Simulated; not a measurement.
System: AlGa₃N₄, space group P-43m (No. 215).

The given structure:
```yaml
crystal:
  lattice:
    - [4.43759, 0.00000, 0.00000]
    - [0.00000, 4.43759, 0.00000]
    - [0.00000, 0.00000, 4.43759]
  atoms:
    - { symbol: Al, position: [0.00000, 0.00000, 0.00000] }
    - { symbol: Ga, position: [0.50000, 0.50000, 0.00000] }
    - { symbol: Ga, position: [0.50000, 0.00000, 0.50000] }
    - { symbol: Ga, position: [0.00000, 0.50000, 0.50000] }
    - { symbol: N, position: [0.75505, 0.75505, 0.24495] }
    - { symbol: N, position: [0.75505, 0.24495, 0.75505] }
    - { symbol: N, position: [0.24495, 0.75505, 0.75505] }
    - { symbol: N, position: [0.24495, 0.24495, 0.24495] }
```

Computed with an electronic-structure code: infrared-active and silent optical phonons at the zone centre of an insulator with atoms at rest in the given cell, intensity summed over the level, zero macroscopic field, imaginary frequencies are negative; PAW. Level: PBEsol, no spin polarisation.

wave cutoff 420 eV; k mesh 6×6×6; occupations fixed; volume relative to the relaxed cell 0.98.

What does the calculation give for the infrared spectrum of the zone-centre phonons?

The strongest infrared line is at 575.3 cm⁻¹, followed by 671.7 (26 % of it).

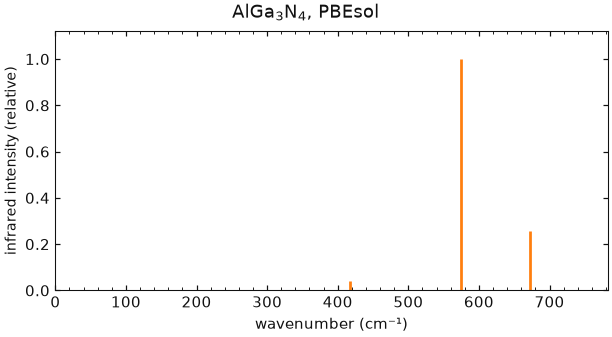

The spectrum is scaled to its strongest line. These are zero-field (TO) frequencies; inactive modes don't show.

Note: response not fully shown to be converged on the k mesh.

The PBEsol phonon run behind this needed 2.1 min on 2 threads of Intel Xeon 6975P-C (Granite Rapids), with a peak memory of 1.9 GiB. Command: `dft run input.yaml --threads 2 --pin off --max-ram 6144MiB --backend cpu --events-out ev --progress --plain --runs-dir out`. The host was shared, and the program was a development build.
